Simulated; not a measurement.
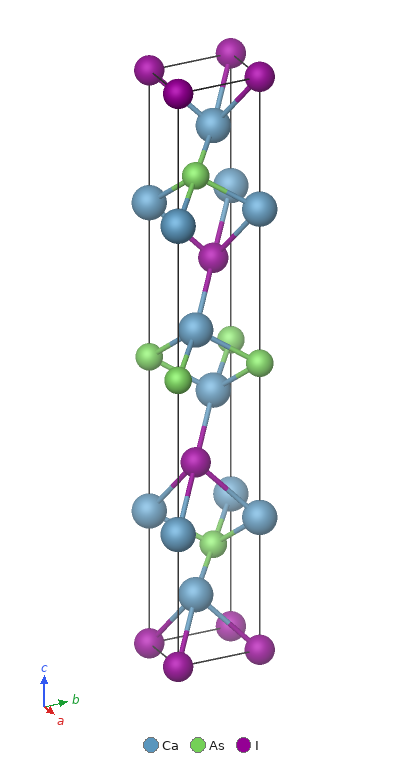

Crystal structure, ball-and-stick style, seen slightly off an axis. One conventional unit cell is framed, with atoms on its boundary repeated. Cell: a = 4.40 Å, b = 4.40 Å, c = 22.51 Å, α = 90.00°, β = 90.00°, γ = 120.00°.

Origin of the cell: a structure as deposited in the Crystallography Open Database. Earlier steps of the study may have refined or changed the cell and positions. An electronic-structure calculation with the program was run on it.

> State composition, symmetry and coordination.

It has the composition Ca₂AsI. Space group R-3m (No. 166), lattice rhombohedral (trigonal R). Content of the cell: 6 Ca, 3 As, 3 I (Z = 3). Ca is linked to three As and three I in a distorted octahedral arrangement (about 2.9 Å to As, 3.4 Å to I). Each As atom has six Ca in a distorted octahedral arrangement at about 2.9 Å around it. Each I atom has six Ca in a distorted octahedral arrangement at about 3.4 Å around it. The bonds build a three-dimensional framework.

Computed with DFT PBE, scalar-relativistic, plane waves, PAW. Settings: plane waves up to 420 eV, k-points about 0.28 Å⁻¹ apart, Gaussian smearing of 0.02 eV, no spin polarisation.

> Is the electronic structure metallic or gapped?

A semiconductor at this level, with a gap of 1.57 eV, indirect.

> What net charge does each kind of atom have (Bader)?

Ca +1.40 e; As -1.95 e; I -0.85 e.

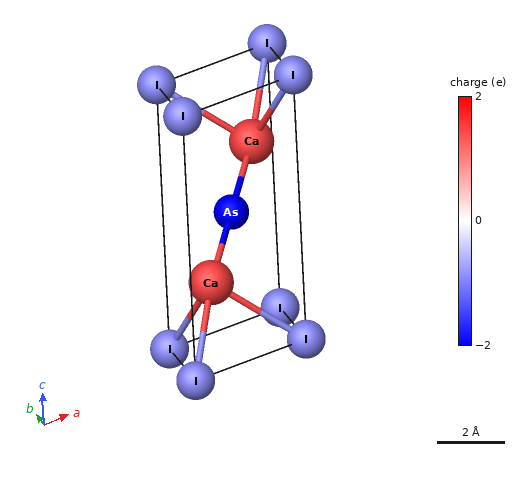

The atoms coloured by those charges. The run's cell of 4 atoms is drawn in a reduced setting, so axes and origin can differ from the first picture.

> Is this the optimised geometry for these settings?

Yes. All forces vanish to within 0.01 eV/Å. The pressure is 0.0 GPa, close to zero.

The PBE single point behind this (4 atoms in its input) took 58 s of wall time on one thread of Arm Neoverse V1, with a peak memory of 0.52 GiB. Command: `dft run input.yaml --threads 1 --pin off --max-ram 2560MiB --backend cpu --events-out ev --progress --plain --runs-dir out`. The host was shared, and the program was a development build.
